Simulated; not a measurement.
Hg$_{2}$MoO$_{4}$

Input file:

```
crystal:
  lattice:
    - [4.3475030091, -5.7768521141, 0.0167014365]
    - [4.3475030091, 5.7768521141, 0.0167014365]
    - [-2.043483993, 0.0, 4.4381845402]
  atoms:
    - { symbol: Hg, position: [0.4672600731, 0.2521244246, 0.5177434246] }
    - { symbol: Hg, position: [0.7478755754, 0.5327399269, 0.9822565754] }
    - { symbol: Hg, position: [0.5327399269, 0.7478755754, 0.4822565754] }
    - { symbol: Hg, position: [0.2521244246, 0.4672600731, 0.0177434246] }
    - { symbol: Mo, position: [0.8983948378, 0.1016051622, 0.25] }
    - { symbol: Mo, position: [0.1016051622, 0.8983948378, 0.75] }
    - { symbol: O, position: [0.3383119328, 0.9483492939, 0.6984669616] }
    - { symbol: O, position: [0.6616880672, 0.0516507061, 0.3015330384] }
    - { symbol: O, position: [0.8165174955, 0.9145480083, 0.8555609879] }
    - { symbol: O, position: [0.9145480083, 0.8165174955, 0.3555609879] }
    - { symbol: O, position: [0.9483492939, 0.3383119328, 0.1984669616] }
    - { symbol: O, position: [0.0854519917, 0.1834825045, 0.6444390121] }
    - { symbol: O, position: [0.1834825045, 0.0854519917, 0.1444390121] }
    - { symbol: O, position: [0.0516507061, 0.6616880672, 0.8015330384] }
kpoints:
  mp_grid: { grid: [4, 4, 6] }
  band_path:
    path:
      - [0.0, 0.0, 0.0]
      - [0.0, 0.0, 0.5]
      - [-0.3896422318, 0.3896422318, 0.5]
      - [-0.6103577682, -0.3896422318, 0.5]
      - [-0.5, -0.5, 0.5]
      - [-0.5, 0.5, 0.0]
      - [-0.5, 0.0, 0.5]
      - [-0.5, 0.0, 0.0]
      - [0.208333, 0.208333, -0.307292]
      - [0.427083, 0.432292, -0.375]
      - [0.25, 0.25, -0.3333333333]
    npoints: 1
hamiltonian:
  xc: r2scan
scf:
  occupations: { method: fixed }
  n_extra_bands: 7
output:
  forces: true
  stress: true
  eigenvalues: true
  write_density: true
  write_potential: true
  elf: true
  volumetric_format: npy
```

Below, planes, directions and counts refer to the conventional cell (a = 8.70 Å, b = 11.55 Å, c = 4.89 Å, α = 90.00°, β = 114.50°, γ = 90.00°).

Space group C2/c; a cell that goes back to a database of computed crystals (as listed there, or changed since), not necessarily the ambient phase; started from the database structure prototype, which need not be the ambient phase; computed without spin polarisation.

Method: DFT, r2SCAN, plane waves, PAW.

In a PAW calculation such maps are meaningful between the atoms, not at the nuclei.

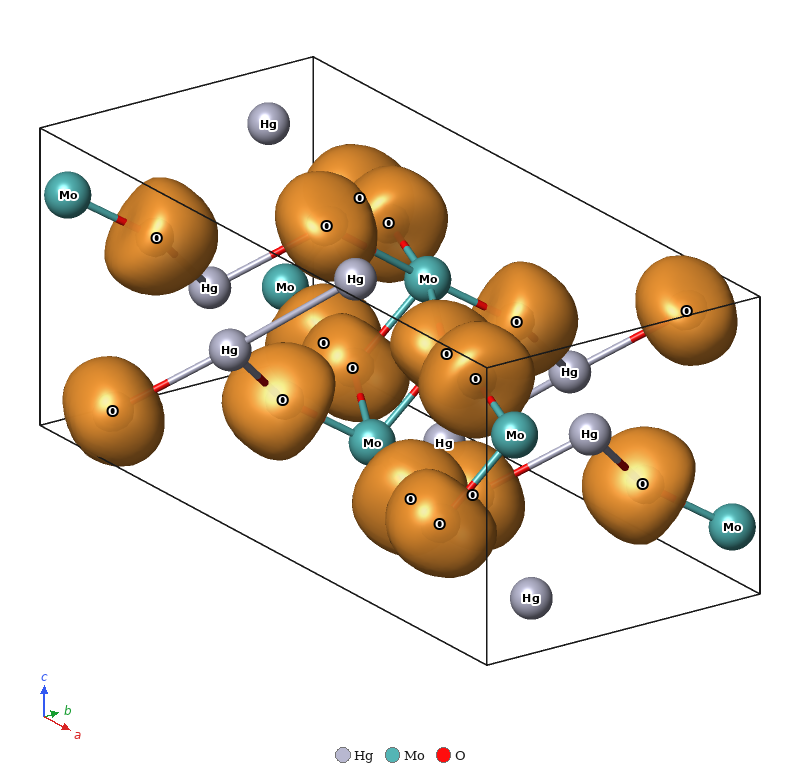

Figure 1. Isosurface of the electron localisation function at 0.65 (orange), seen slightly off an axis. Only the valence region is drawn (cores and ρ < 0.01 e/Å³ removed). Sticks mark near contacts.

Q: Describe the localisation domains.

A: The surface consists of 16 regions wrapped around O (the valence shell of each), counted in one cell of 28 atoms. Any copies at cell faces, edges or corners count once. Along the contacts the grid gives the following. Mo–O (1.74 Å): the ELF peaks at about 0.75 in the valence shell of O, 0.5 Å from its nucleus, and drops to about 0.35 between the two atoms. Hg–O (2.16 Å): the ELF peaks at about 0.80 in the valence shell of O, 0.6 Å from its nucleus, and drops to about 0.15 between the two atoms: no localised pair shows between them.

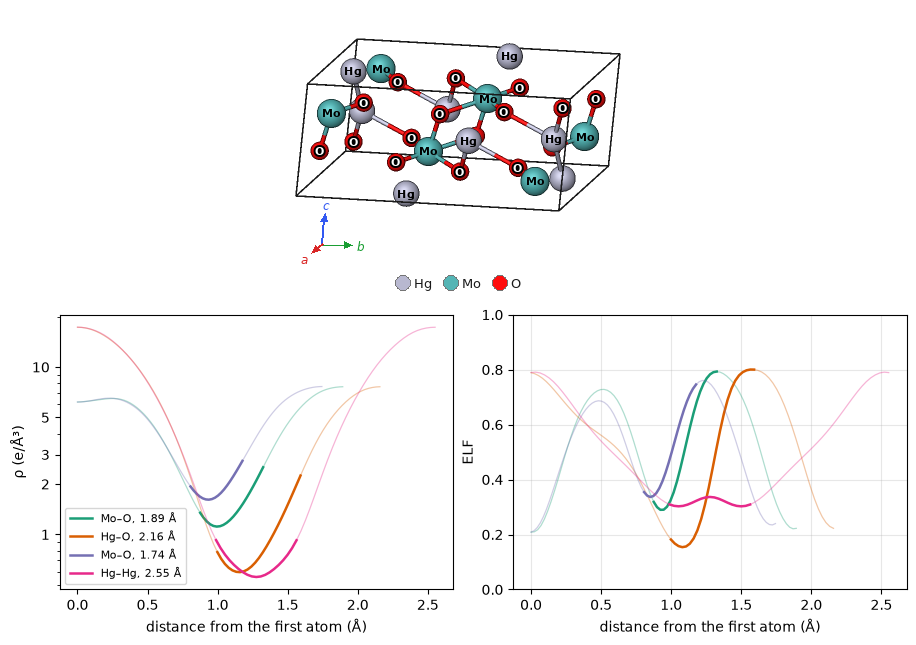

Figure 2. Valence electron density and electron localisation function along straight lines between neighbouring atoms. Thin, pale parts lie inside the atomic spheres. The structure is drawn too.

Q: Compare the contacts.

A: Mo–O (1.89 Å): ρ is about 1.2 e/Å³ halfway; the ELF peaks at about 0.80 in the valence shell of O, 0.6 Å from its nucleus, and drops to about 0.30 between the two atoms (no shared electron pair shows on this line).
Hg–O (2.16 Å): ρ is about 0.63 e/Å³ halfway; the ELF peaks at about 0.80 in the valence shell of O, 0.6 Å from its nucleus, and drops to about 0.15 between the two atoms; no localised pair shows between them.
Mo–O (1.74 Å): the density is about 1.7 e/Å³ at the midpoint; the ELF peaks at about 0.75 in the valence shell of O, 0.5 Å from its nucleus, and drops to about 0.35 between the two atoms.
Hg–Hg (2.55 Å): the density is about 0.56 e/Å³ at the midpoint; the ELF is about 0.35 at the midpoint.

Q: Metal or insulator at this level of theory?

A: It is gapped, with a Kohn–Sham gap of 1.9 eV at the computed k-points, an upper bound to the gap of this method.

Cost: the r2SCAN single point behind this (14 atoms in its input) took 6.8 s of wall time on one NVIDIA H100 GPU, with 2 threads of AMD EPYC 7R13 (Zen 3). The host was shared, so the time is rough. The program was a development build.
